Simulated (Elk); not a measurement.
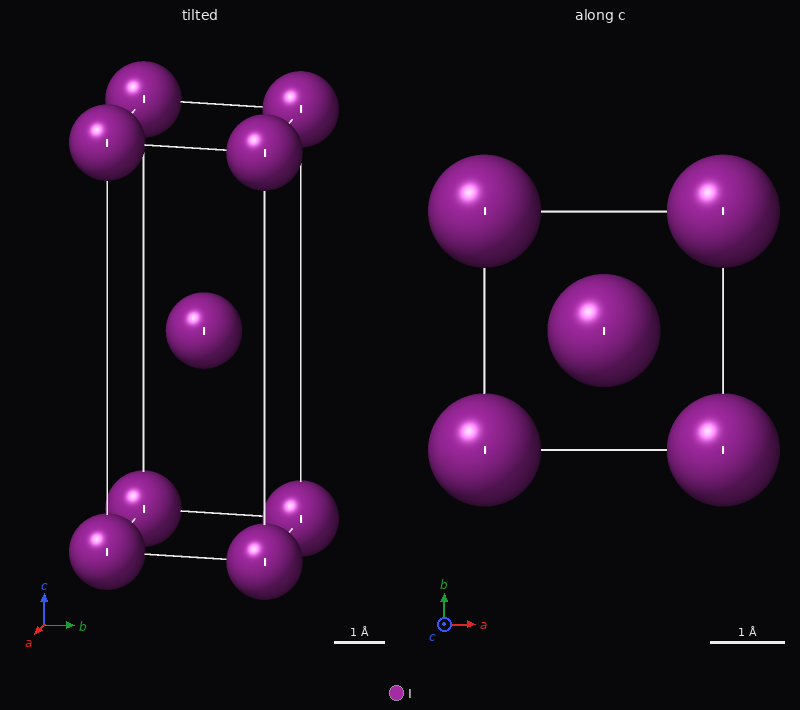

An orthographic spheres-only view of the structure, slightly off an axis and along the c axis. Lines trace the edges of the conventional unit cell. Cell: a = 3.235 Å, b = 3.235 Å, c = 8.530 Å, α = 90.00°, β = 90.00°, γ = 90.00°.

Describe the arrangement of the atoms.

- The element is iodine.
- It is body-centred tetragonal, space group I4/mmm (No. 139).
- The cell holds two atoms.
- Each I atom has four I in a square planar arrangement at about 3.2 Å around it.

The model was built from a structure listed in the Materials Project. Earlier steps of the study may have refined or changed the cell and positions. It went into a calculation with Elk.

Time and hardware: the Elk run behind this took 55 s of wall time on one thread (processor not recorded).
